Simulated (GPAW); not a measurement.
# Si (I4/mmm) in GPAW: convergence with k mesh

Aim: find how far k mesh must go before the results for Si settle, at r2SCAN. This setting moves, with any that are tied to it; all else stays.

Everything below comes from runs of GPAW 26.7.0. Logs are shortened: lines on timing, memory, paths and dates and some standing lists are left out, and cuts for length are marked. The log counts tension as positive stress, the text compression.

## Step 1: The structure

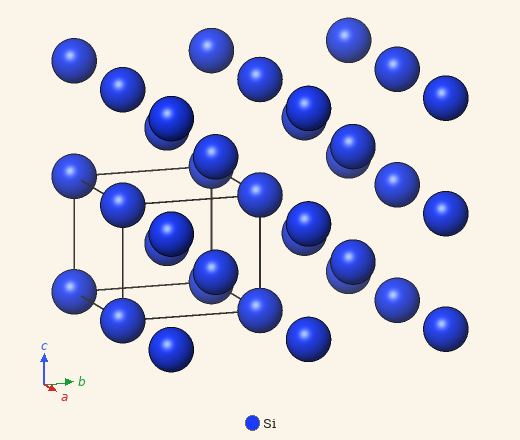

The structure, seen slightly off an axis (silicon blue).

This isn't the form of Si at room conditions, which is diamond.

## Step 2: With k mesh 3 × 3 × 3

The input, run.py:

```python
from ase import Atoms
from ase.dft.bandgap import bandgap
from ase.io import write
from ase.units import GPa
from gpaw import GPAW, PW

atoms = Atoms(['Si'],
              cell=[[-1.62691493, 1.62691493, 1.32032985],
                    [1.62691493, -1.62691493, 1.32032985],
                    [1.62691493, 1.62691493, -1.32032985]],
              scaled_positions=[[0.0, 0.0, 0.0]],
              pbc=True)

calc = GPAW(mode=PW(600),
            xc='MGGA_X_R2SCAN+MGGA_C_R2SCAN',
            kpts={'size': (3, 3, 3), 'gamma': True},
            occupations={'name': 'fermi-dirac', 'width': 0.05},
            nbands=8,
            convergence={'density': 1e-05, 'energy': 1e-05},
            maxiter=100,
            txt='gpaw.txt')
atoms.calc = calc
energy = atoms.get_potential_energy()
forces = atoms.get_forces()
stress = atoms.get_stress()
calc.write('gs.gpw')
write('result.traj', atoms)
print(f'Energy: {energy:.6f} eV')
print('Forces (eV/A):')
print(forces.round(4))
print('Stress (GPa):', (stress / GPa).round(3))
print('Fermi level:', round(calc.get_fermi_level(), 4), 'eV')
print(f'Gap: {bandgap(calc)[0]:.4f} eV, direct: {bandgap(calc, direct=True)[0]:.4f} eV')
```

Potentials or basis: GPAW PAW data sets (gpaw-data 1.2.1), pw.

Started as:

```console
> OMP_NUM_THREADS=1 python run.py
```

Wall time 2.7 s (1 thread of Arm Neoverse V2, shared host); peak memory 0.14 GiB.

What came out:

| Property | Result |
| --- | --- |
| Free energy | -8.0074 eV |
| Pressure | -2.1 GPa |
| Band gap on the k mesh | none (metal or under the smearing width) |

## Step 3: With k mesh 4 × 4 × 4

run.py: that of step 2 with these lines changed.

```diff
@@ -15,3 +15,3 @@
             xc='MGGA_X_R2SCAN+MGGA_C_R2SCAN',
-            kpts={'size': (3, 3, 3), 'gamma': True},
+            kpts={'size': (4, 4, 4), 'gamma': True},
             occupations={'name': 'fermi-dirac', 'width': 0.05},
```

Potentials or basis: GPAW PAW data sets (gpaw-data 1.2.1), pw.

Started as:

```console
> OMP_NUM_THREADS=1 python run.py
```

Run time: 4.6 s. Hardware: 1 thread of Arm Neoverse V2, shared host; peak memory 0.14 GiB.

What came out:

* Free energy: -7.8540 eV
* Pressure: -0.7 GPa
* Band gap on the k mesh: none (metal or under the smearing width)

## Step 4: With k mesh 5 × 5 × 5

run.py: that of step 3 with these lines changed.

```diff
@@ -15,3 +15,3 @@
             xc='MGGA_X_R2SCAN+MGGA_C_R2SCAN',
-            kpts={'size': (4, 4, 4), 'gamma': True},
+            kpts={'size': (5, 5, 5), 'gamma': True},
             occupations={'name': 'fermi-dirac', 'width': 0.05},
```

Started as:

```console
> OMP_NUM_THREADS=1 python run.py
```

Run time: 6 s. Hardware: 1 thread of Arm Neoverse V2, shared host; peak memory 0.14 GiB.

Results:

* Free energy: -7.7810 eV
* Pressure: 4.8 GPa
* Band gap on the k mesh: none (metal or under the smearing width)

## Step 5: With k mesh 7 × 7 × 7

run.py: that of step 4 with these lines changed.

```diff
@@ -15,3 +15,3 @@
             xc='MGGA_X_R2SCAN+MGGA_C_R2SCAN',
-            kpts={'size': (5, 5, 5), 'gamma': True},
+            kpts={'size': (7, 7, 7), 'gamma': True},
             occupations={'name': 'fermi-dirac', 'width': 0.05},
```

Started as:

```console
> OMP_NUM_THREADS=1 python run.py
```

It took 11 s on 1 thread of Arm Neoverse V2, shared host; peak memory 0.15 GiB.

Results (log left out):

```
Free energy            : -7.9647 eV
Pressure               : 0.7 GPa
Band gap on the k mesh : none (metal or under the smearing width)
```

## Step 6: With k mesh 8 × 8 × 8

run.py: that of step 5 with these lines changed.

```diff
@@ -15,3 +15,3 @@
             xc='MGGA_X_R2SCAN+MGGA_C_R2SCAN',
-            kpts={'size': (7, 7, 7), 'gamma': True},
+            kpts={'size': (8, 8, 8), 'gamma': True},
             occupations={'name': 'fermi-dirac', 'width': 0.05},
```

Potentials or basis: GPAW PAW data sets (gpaw-data 1.2.1), pw.

Started as:

```console
> OMP_NUM_THREADS=1 python run.py
```

It took 15 s on 1 thread of Arm Neoverse V2, shared host; peak memory 0.15 GiB.

The run converged. Its results:

```yaml
Free_energy: -8.0135 eV
Pressure: 0.9 GPa
Band_gap_on_the_k_mesh: none (metal or under the smearing width)
```

## Step 7: With k mesh 10 × 10 × 10

run.py: that of step 6 with these lines changed.

```diff
@@ -15,3 +15,3 @@
             xc='MGGA_X_R2SCAN+MGGA_C_R2SCAN',
-            kpts={'size': (8, 8, 8), 'gamma': True},
+            kpts={'size': (10, 10, 10), 'gamma': True},
             occupations={'name': 'fermi-dirac', 'width': 0.05},
```

Started as:

```console
> OMP_NUM_THREADS=1 python run.py
```

It took 24 s on 1 thread of Arm Neoverse V2, shared host; peak memory 0.16 GiB.

Results (log left out):

| Item | Value |
| --- | --- |
| Free energy | -7.9845 eV |
| Pressure | 1.1 GPa |
| Band gap on the k mesh | none (metal or under the smearing width) |

## Step 8: With k mesh 12 × 12 × 12

run.py: that of step 7 with these lines changed.

```diff
@@ -15,3 +15,3 @@
             xc='MGGA_X_R2SCAN+MGGA_C_R2SCAN',
-            kpts={'size': (10, 10, 10), 'gamma': True},
+            kpts={'size': (12, 12, 12), 'gamma': True},
             occupations={'name': 'fermi-dirac', 'width': 0.05},
```

Started as:

```console
> OMP_NUM_THREADS=1 python run.py
```

Run time: 38 s. Hardware: 1 thread of Arm Neoverse V2, shared host; peak memory 0.16 GiB.

Results (log left out):

- Free energy: -7.9629 eV
- Pressure: 1.0 GPa
- Band gap on the k mesh: none (metal or under the smearing width)

## Step 9: With k mesh 14 × 14 × 14

run.py: that of step 8 with these lines changed.

```diff
@@ -15,3 +15,3 @@
             xc='MGGA_X_R2SCAN+MGGA_C_R2SCAN',
-            kpts={'size': (12, 12, 12), 'gamma': True},
+            kpts={'size': (14, 14, 14), 'gamma': True},
             occupations={'name': 'fermi-dirac', 'width': 0.05},
```

Potentials or basis: GPAW PAW data sets (gpaw-data 1.2.1), pw.

Started as:

```console
> OMP_NUM_THREADS=1 python run.py
```

Run time: 54 s. Hardware: 1 thread of Arm Neoverse V2, shared host; peak memory 0.18 GiB.

Results (log left out):

```
Free energy            : -7.9738 eV
Pressure               : 0.5 GPa
Band gap on the k mesh : none (metal or under the smearing width)
```

## Step 10: With k mesh 17 × 17 × 17

run.py: that of step 9 with these lines changed.

```diff
@@ -15,3 +15,3 @@
             xc='MGGA_X_R2SCAN+MGGA_C_R2SCAN',
-            kpts={'size': (14, 14, 14), 'gamma': True},
+            kpts={'size': (17, 17, 17), 'gamma': True},
             occupations={'name': 'fermi-dirac', 'width': 0.05},
```

Potentials or basis: GPAW PAW data sets (gpaw-data 1.2.1), pw.

Started as:

```console
> OMP_NUM_THREADS=1 python run.py
```

gpaw.txt:

```text
__  _  _
 | _ |_)|_||  |
 |__||  | ||/\| - 26.7.0

Input parameters:
  mode=PW(ecut=600.0),
  convergence={'density': 1e-05, 'energy': 1e-05},
  kpts=MonkhorstPack(size=(17, 17, 17), gamma=True),
  maxiter=100,
  nbands=8,
  occupations=Occupations(name='fermi-dirac', width=0.05),
  xc=XC(name='MGGA_X_R2SCAN+MGGA_C_R2SCAN')

Diagonalizing LCAO Hamiltonian
Converting LCAO to pw mode

       Si

Atoms  # Å, Bohr magnetons
|   | symbol |        x |        y |        z |    initial magnetic moments |
|---|--------|----------|----------|----------|-----------------------------|
| 0 |     Si | 0.000000 | 0.000000 | 0.000000 | ( 0.0000,  0.0000,  0.0000) |

Unit cell  # Å
| periodic |         x |         y |         z |  lengths |     angles |
|----------|-----------|-----------|-----------|----------|------------|
|      yes | -1.626915 |  1.626915 |  1.320330 | 2.652730 | 104.343234 |
|      yes |  1.626915 | -1.626915 |  1.320330 | 2.652730 | 104.343234 |
|      yes |  1.626915 |  1.626915 | -1.320330 | 2.652730 | 120.300802 |

Number of symmetries: 16
Symmetry operations  # r_c * U_cc + t_c -> r_c
|    | kind |            matrix            |
|----|------|------------------------------|
|  0 |  σ   |  1, 1, 1,  0, 0,-1,  0,-1, 0 |
|  1 |  C4  |  1, 1, 1,  0, 0,-1, -1, 0, 0 |
|  2 |  E   |  1, 0, 0,  0, 1, 0,  0, 0, 1 |
|  3 |  σ   |  1, 0, 0,  0, 1, 0, -1,-1,-1 |
|  4 |  σ   |  0, 1, 0,  1, 0, 0,  0, 0, 1 |
|  5 |  C2  |  0, 1, 0,  1, 0, 0, -1,-1,-1 |
|  6 |  C2  |  0, 0, 1, -1,-1,-1,  1, 0, 0 |
|  7 |  S4  |  0, 0, 1, -1,-1,-1,  0, 1, 0 |
|  8 |  C4  |  0, 0,-1,  1, 1, 1,  0,-1, 0 |
|  9 |  σ   |  0, 0,-1,  1, 1, 1, -1, 0, 0 |
| 10 |  σ   |  0,-1, 0, -1, 0, 0,  1, 1, 1 |
| 11 |  C2  |  0,-1, 0, -1, 0, 0,  0, 0,-1 |
| 12 |  C2  | -1, 0, 0,  0,-1, 0,  1, 1, 1 |
| 13 |  i   | -1, 0, 0,  0,-1, 0,  0, 0,-1 |
| 14 |  S4  | -1,-1,-1,  0, 0, 1,  1, 0, 0 |
| 15 |  C2  | -1,-1,-1,  0, 0, 1,  0, 1, 0 |

BZ-sampling:
  Number of BZ points: 4913
  Number of IBZ points: 405

  Monkhorst-Pack size: [17, 17, 17]
  Monkhorst-Pack shift: [0, 0, 0]

K-points  # in reciprocal-cell coordinates
|     |                                coordinates |     weight |
|-----|--------------------------------------------|------------|
|   0 | (  0.00000000,   0.00000000,   0.00000000) | 0.00020354 |
|   1 | (  0.05882353,  -0.05882353,   0.00000000) | 0.00081417 |
|   2 | (  0.05882353,  -0.05882353,   0.05882353) | 0.00081417 |
|   3 | (  0.05882353,   0.00000000,   0.00000000) | 0.00162833 |
|   4 | (  0.05882353,   0.05882353,  -0.05882353) | 0.00040708 |
|   5 | (  0.11764706,  -0.11764706,   0.00000000) | 0.00081417 |
|   6 | (  0.11764706,  -0.11764706,   0.05882353) | 0.00162833 |
|   7 | (  0.11764706,  -0.11764706,   0.11764706) | 0.00081417 |
|   8 | (  0.11764706,  -0.05882353,   0.00000000) | 0.00325667 |
|   9 | (  0.11764706,  -0.05882353,   0.05882353) | 0.00162833 |
| ... |                                            |            |
| 404 | (  0.47058824,   0.47058824,   0.47058824) | 0.00162833 |

Plane wave coefficients: 482
Cutoff: 600.0 eV

Spin-components: 1 (collinear spins)
Bands:           8
Projectors:      5
Spin-degeneracy: 2
Datatype:        complex128

Parallelization:
  kpt:    1
  domain: 1
  band:   1

Density:
  Valence electrons: 4.0
  Components: 1
  Grid points: [15 15 15]
  Charge: 0.0  # |e|

Potential:
  Grid points: [15 15 15]

species:
  Si:
    name:    Silicon
    Z:       14.0
    valence: 4
    core:    10
    charge:  0.0  # [|e|]
    compensation charges:
      type: gauss
      rc: 0.33  # [Å]
      lmax: 2
    cutoffs:
      filter: 1.86  # [Å]
      core: 2.06  # [Å]
    projectors
    | kind |    occ | energy [eV] | rcut [Å] |
    |------|--------|-------------|----------|
    |   3s |  2.000 |     -10.812 |    1.058 |
    |   3p |  2.000 |      -4.081 |    1.058 |
    |    s |        |      16.399 |    1.058 |
    |    p |        |      23.130 |    1.058 |
    |    d |        |       0.000 |    1.058 |

    Using partial waves for Si as LCAO basis

Reference energy: -7886.344250  # eV

eigensolver:
  PPCG
  Converge bands: occupied
  niter=2

density mixing:
  MSR1-Mixer
  Pratt-step length: 0.05
  Maximum mixing coefficient: 0.75
  Old densities: 10
  SVD Regularization: 0.005
  Good broyden scale: 1.0
  Trust region scale: 1.0
  Backstep threshold: 4.0
  History deletion threshold: 6.0
  Fourier metric: weight=20.0, sigma=0.015

occupation numbers:
  Fermi-Dirac:
    width: 0.0500  # eV

poisson solver:
  ecut: 4800.0  # eV

xc functional:
  name: MGGA_X_R2SCAN+MGGA_C_R2SCAN with 2 nearest neighbor stencil

convergence criteria:
- Maximum integral of absolute [dens]ity change: 1e-05 electrons / valence electron
- Maximum [total energy] change in last 3 cyles: 1e-05 eV / valence electron
- Maximum integral of absolute [eigenst]ate change: 4e-08 eV^2 / valence electron
maximum number of iterations: 100

SCF iterations
|iter     | |      energy | eigst |  dens |
|---------|-|-------------|-------|-------|
|iter:   1| |   -8.450236 | +0.06 |       |
|iter:   2| |   -7.951035 | -1.70 | -1.20 |
|iter:   3| |-1186.081079 | +2.97 | -1.17 |
|iter:   4| |   -6.763237 | +2.46 | +1.01 |
|iter:   5| |   -7.969305 | -0.69 | -1.55 |
|iter:   6| |   -7.972437 | -3.69 | -1.36 |
|iter:   7| |   -7.971458 | -3.99 | -1.85 |
|iter:   8| |   -7.971311 | -4.03 | -1.98 |
|iter:   9| |   -7.971326 | -6.74 | -3.01 |
|iter:  10| |   -7.971331c| -6.81 | -3.15 |
|iter:  11| |   -7.971331c| -8.40c| -3.56 |
|iter:  12| |   -7.971331c| -8.04c| -3.74 |
|iter:  13| |   -7.971331c| -7.62c| -4.06 |
|iter:  14| |   -7.971331c| -7.81c| -4.28 |
|iter:  15| |   -7.971331c| -7.81c| -4.56 |
|iter:  16| |   -7.971331c| -9.12c| -6.32c|

Converged in 16 steps
Energy contributions relative to reference atoms: (reference = -7886.344250)

Energy contributions:
  Kinetic:           1.451958
  Coulomb:           0.292588
  Zero:             -0.027415
  External:          0.000000
  Xc:               -9.686350
  Entropy:          -0.004225
  Spinorbit:         0.000000
  ----------------------------
  Free energy:      -7.973444
  Extrapolated:     -7.971331

dipole moment: (-3.539887, -3.539887, -2.872810)  # |e|*Ang

Fermi level: 9.814
Eigenvalues  # (at kpt = [0.000, 0.000, 0.000])
| band index |      eig [eV] | occ [0-2] |
|------------|---------------|-----------|
|          0 |        -5.784 |     2.000 |
|          1 |        19.970 |     0.000 |
|          2 |        20.752 |     0.000 |
|          3 |        20.752 |     0.000 |
|          4 |        23.770 |     0.000 |
|          5 |        24.925 |     0.000 |
|          6 |        26.057 |     0.000 |
|          7 |        26.057 |     0.000 |

No gap
No difference between direct/indirect transitions

Forces  # eV/Ang
|       x |        y |       z |
|---------|----------|---------|
| 0.00000 | -0.00000 | 0.00000 |  # Si   0

Stress tensor  # eV/Ang^3
|         x |         y |        z |
|-----------|-----------|----------|
| -0.013259 |  0.000000 | 0.000000 |
|  0.000000 | -0.013259 | 0.000000 |
|  0.000000 |  0.000000 | 0.013310 |

# Writing to gs.gpw (mode='')
```

It took 91 s on 1 thread of Arm Neoverse V2, shared host; peak memory 0.2 GiB.

Results:

```
Free energy            : -7.9734 eV
Pressure               : 0.7 GPa
Band gap on the k mesh : none (metal or under the smearing width)
```

## Step 11: The series at a glance

| k mesh | energy less the tightest run, at zero smearing (meV/atom) | pressure (GPa) | SCF cycles | CPU time (s) | peak memory (GiB) |
| --- | --- | --- | --- | --- | --- |
| 3 × 3 × 3 | -31.93 | -2.07 | 13 | 2.7 | 0.14 |
| 4 × 4 × 4 | 120.89 | -0.69 | 13 | 4.6 | 0.14 |
| 5 × 5 × 5 | 191.40 | 4.82 | 16 | 6 | 0.14 |
| 7 × 7 × 7 | 9.50 | 0.68 | 16 | 11 | 0.15 |
| 8 × 8 × 8 | -41.31 | 0.94 | 16 | 15 | 0.15 |
| 10 × 10 × 10 | -11.37 | 1.11 | 16 | 24 | 0.16 |
| 12 × 12 × 12 | 10.48 | 1.01 | 16 | 38 | 0.16 |
| 14 × 14 × 14 | -0.82 | 0.45 | 16 | 54 | 0.18 |
| 17 × 17 × 17 | 0.00 | 0.71 | 16 | 91 | 0.2 |

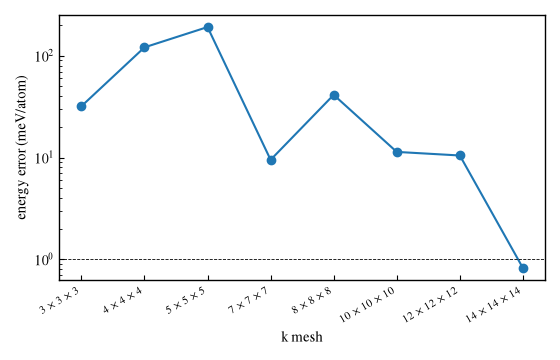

Size of the energy error against the tightest run, which is left out; errors under 0.01 meV/atom are drawn at 0.01, and the dashed line marks 1 meV/atom.

Against the tightest run, the energy stays within 1 meV/atom from 14 × 14 × 14 on. Not settled before the last step: the pressure (to 0.1 GPa). Meshes of other sizes hit other points, so gaps and Fermi surfaces needn't settle smoothly. The tightest run that finished is the yardstick and may itself not be fully converged.

Caveats: the PAW data sets were made with another functional, which shifts forces and pressure a little.
